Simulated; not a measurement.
This input was run:

```yaml
crystal:
  lattice:
    - [1.965109438, 1.134556463, 6.4172648725]
    - [-1.965109438, 1.134556463, 6.4172648725]
    - [0.0, -2.269112926, 6.4172648725]
  atoms:
    - { symbol: As, position: [0.87506653, 0.87506653, 0.87506653] }
    - { symbol: Ga, position: [0.49750896, 0.49750896, 0.49750896] }
    - { symbol: Ga, position: [0.0024443, 0.0024443, 0.0024443] }
    - { symbol: P, position: [0.37498022, 0.37498022, 0.37498022] }
kpoints:
  mp_grid: { grid: [8, 8, 8] }
  band_path:
    path:
      - [0.0, 0.0, 0.0]
      - [0.5, 0.0, 0.0]
      - [0.5, 0.1875049068, -0.1875049068]
    npoints: 10
scf:
  occupations: { method: fermi_dirac, width: 0.05 }
hamiltonian:
  xc: pbesol
  pseudopotentials: { kind: all_electron, lapw: { basis_error: 0.002 } }
output:
  forces: true
  stress: true
  eigenvalues: true
```

System: Ga2AsP, space group R3m, 4 atoms in the primitive cell.

Method: PBEsol, all-electron LAPW, no spin polarisation, no spin-orbit coupling, 8×8×8 k mesh, Fermi-Dirac smearing of 0.05 eV.

What will the band structure and density of states look like? The path is Γ–L–B1.

The material is gapped. The gap along this path is 0.93 eV and direct: both edges lie at Γ. Two bands meet at the valence-band top at Γ: it is doubly degenerate (spin aside). The next level lies only 0.10 eV lower. The top valence band spans 2.4 eV and the lowest conduction band 2.5 eV. The direct gaps are 4.49 eV at B1, 3.84 eV at L and 0.93 eV at Γ.

Spin-orbit coupling is left out, which matters for As. LDA, GGA and most meta-GGA functionals understate gaps. The cell comes from a database of computed structures, and whether it is the stable form of this composition wasn't checked. In reduced coordinates of the cell that was run, L is (0.5, 0, 0) and B1 is (0.5, 0.188, −0.188).

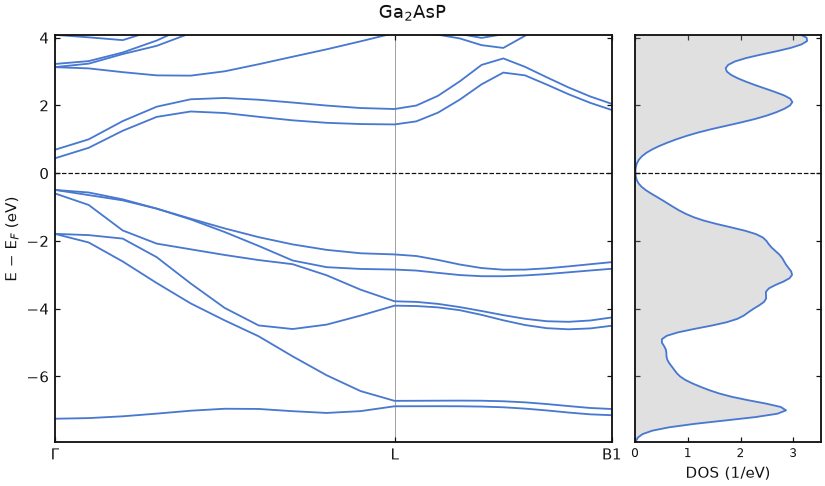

Band structure and density of states. Energies are counted from the Fermi level. The DOS curve is built from the levels of the k mesh with Gaussians 0.55 eV wide, which also blur the band edges; ripples of that width can come from the mesh.

Run time: the PBEsol band structure behind this (4 atoms in its input) took 24 s on 2 threads of AMD EPYC 9R45 (Zen 5), with a peak memory of 0.73 GiB. Launch command: `dft run input.yaml --threads 2 --pin off --max-ram 8192MiB --backend cpu --events-out ev --progress --plain --runs-dir out`. The host was shared, so the time is rough. The program was a development build.
